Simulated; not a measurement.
System: TaSe₂, space group P-3m1 (No. 164).

The given structure:
```xyz
3
Lattice="3.5098 0.0000 0.0000 -1.7549 3.0396 0.0000 0.0000 0.0000 6.5996" Properties=species:S:1:pos:R:3 pbc="T T T"
Ta    0.0000    0.0000    0.0000
Se    0.0000    2.0264    1.6275
Se    1.7549    1.0132    4.9721
```

Computed with an electronic-structure code: plane-wave DFT, no spin polarisation; energies at scaled volumes of the given cell, shape and fractions fixed, counted from the fit's minimum, third-order Birch-Murnaghan fit. Level: revPBE.

| setting | value |
| --- | --- |
| k mesh | 9×9×4 |
| occupations | Fermi–Dirac |
| smearing width | 0.05 eV |
| potentials | built-in PAW |
| wave cutoff | 420 eV |
| density cutoff | 1680 eV |

What does the calculation give for the energy and pressure against volume? The volume takes the values 22.06, 22.53, 23.00, 23.47, 23.94, 24.41, 24.88 Å³/atom.

A third-order Birch–Murnaghan fit gives V0 = 24.15 Å³/atom, B0 = 94.6 GPa and B′ = 4.2. The energy is 62.58 meV/atom at volume 22.06 Å³/atom and 6.08 meV/atom at 24.88 Å³/atom; the lowest computed point is at volume 23.94 Å³/atom (0.57 meV/atom), in a single well. The pressure falls from 10.36 GPa at volume 22.06 Å³/atom to −2.62 GPa at 24.88 Å³/atom, and changes sign near 24.16 Å³/atom.

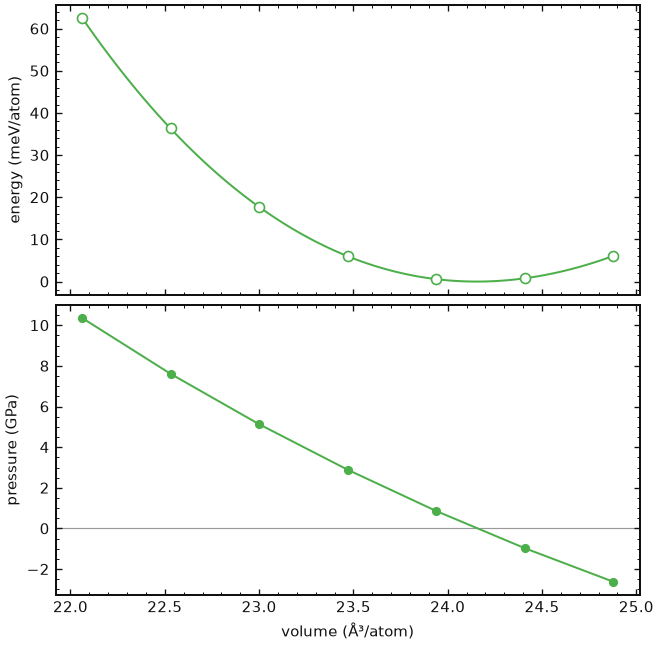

Caveats: the functional was run on potentials made for another functional; the atomic fractions, and in a volume scan the shape, are frozen while scaling, which makes layered, chain and framework solids too stiff.

Time and hardware: the revPBE equation of state behind this (3 atoms in its input) took 11 s (wall time) on 2 threads of Intel Xeon Platinum 8581C (Emerald Rapids). The host was shared, and the program was a development build.
